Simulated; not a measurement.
A periodic structure is given below.

```
CELL_PARAMETERS angstrom
4.02182 0.00000 0.00000
0.00000 4.02182 0.00000
0.00000 0.00000 2.83562
ATOMIC_POSITIONS crystal
Fe 0.50000 0.50000 0.00000
Fe 0.50000 0.00000 0.50000
Fe 0.00000 0.50000 0.50000
Co 0.00000 0.00000 0.00000
```

> Before looking at a picture, describe the arrangement of atoms.

The solid is Fe3Co. It is primitive tetragonal, space group P4/mmm (No. 123). The cell comprises 1 formula unit: 3 Fe, 1 Co. About every Co there are eight Fe in a cubic arrangement at 2.46 Å. Fe takes two kinds of site: 1c with eight Fe in a cubic arrangement at 2.46 Å; 2e with four Fe and four Co in a cubic arrangement (2.46 Å to Fe, 2.46 Å to Co). Some metal-metal contacts may not be counted. The bonds build a three-dimensional framework.

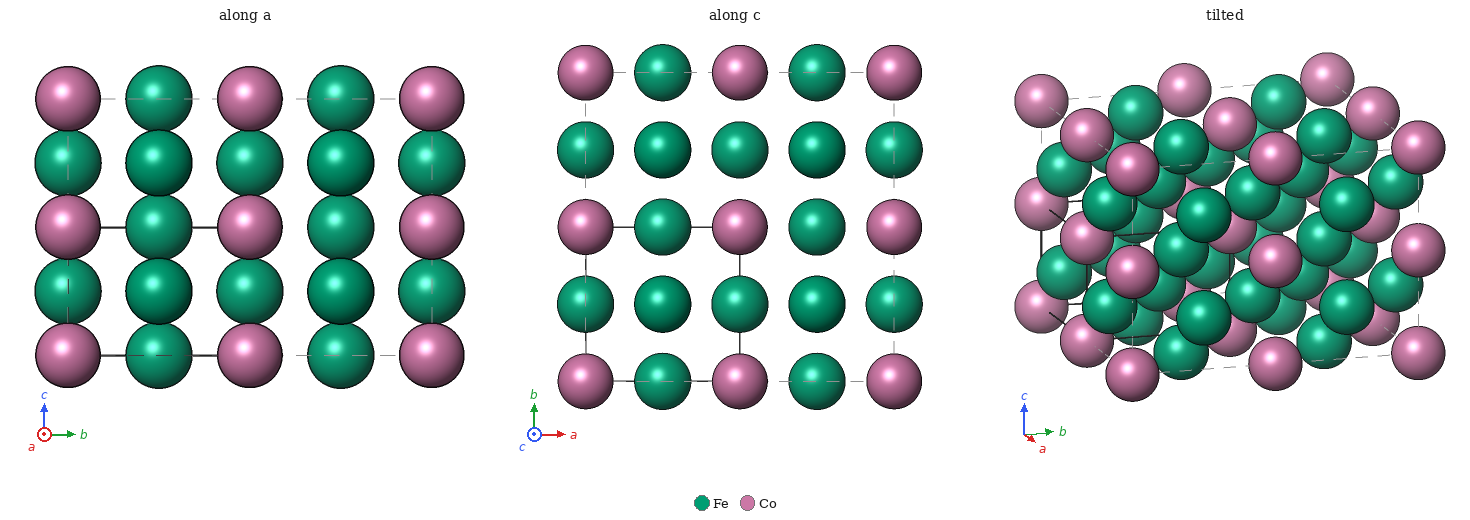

An orthographic spheres-only view of the structure, along the a axis, along the c axis and slightly off an axis. 2×2×2 cells are drawn; the solid outline is the conventional unit cell. Colours: iron teal, cobalt pink.

Provenance: a structure listed in the Materials Project. It is drawn as it came out of a relaxation with the program, DFT r2SCAN, scalar-relativistic, plane waves, PAW.
